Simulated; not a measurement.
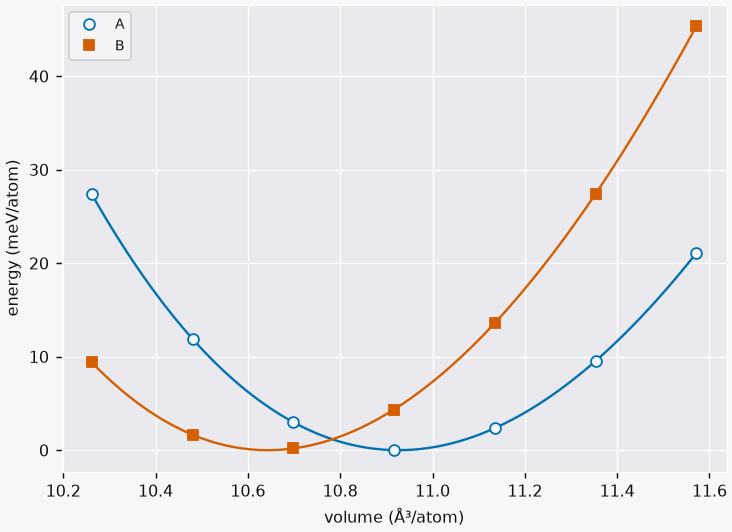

The figure compares two calculations of the energy against volume, each curve from its own zero. The first is for AlGaN₂, space group P3m1 (No. 156).

The cell holds 4 atoms.

How it was computed, with an electronic-structure code: plane-wave DFT, no spin polarisation; energies at scaled volumes of the given cell, shape and fractions fixed, counted from the fit's minimum, third-order Birch-Murnaghan fit. Level: LDA.

```
       setting        value
        k mesh      10×10×5
   occupations  Fermi–Dirac
smearing width      0.05 eV
    potentials   built-in PAW
   wave cutoff       420 eV
density cutoff      1680 eV
```

In the second, the level changes from LDA to PBEsol.

Q: Which of A and B is the second calculation, and what did the change do?

A: A. The equilibrium volume rises from 10.64 to 10.93 Å³/atom (+2.7 %) and the bulk modulus falls from 207 to 195 GPa (−5.8 %).

For both, limits of the calculation: the atomic fractions, and in a volume scan the shape, are frozen while scaling, which makes layered, chain and framework solids too stiff.

V0 and the bulk modulus come from third-order Birch–Murnaghan fits.

Wall time of the runs with 4 atoms in the input: LDA single point (7 runs), 2.4 to 3.8 s each; PBEsol single point (7 runs), 2.4 to 3.5 s each; LDA equation of state, 19 s; PBEsol equation of state, 20 s. They ran on one thread of Intel Xeon at 2.3 GHz. This isn't a like-for-like benchmark. The hosts were shared, so the times are rough. The program was a development build.
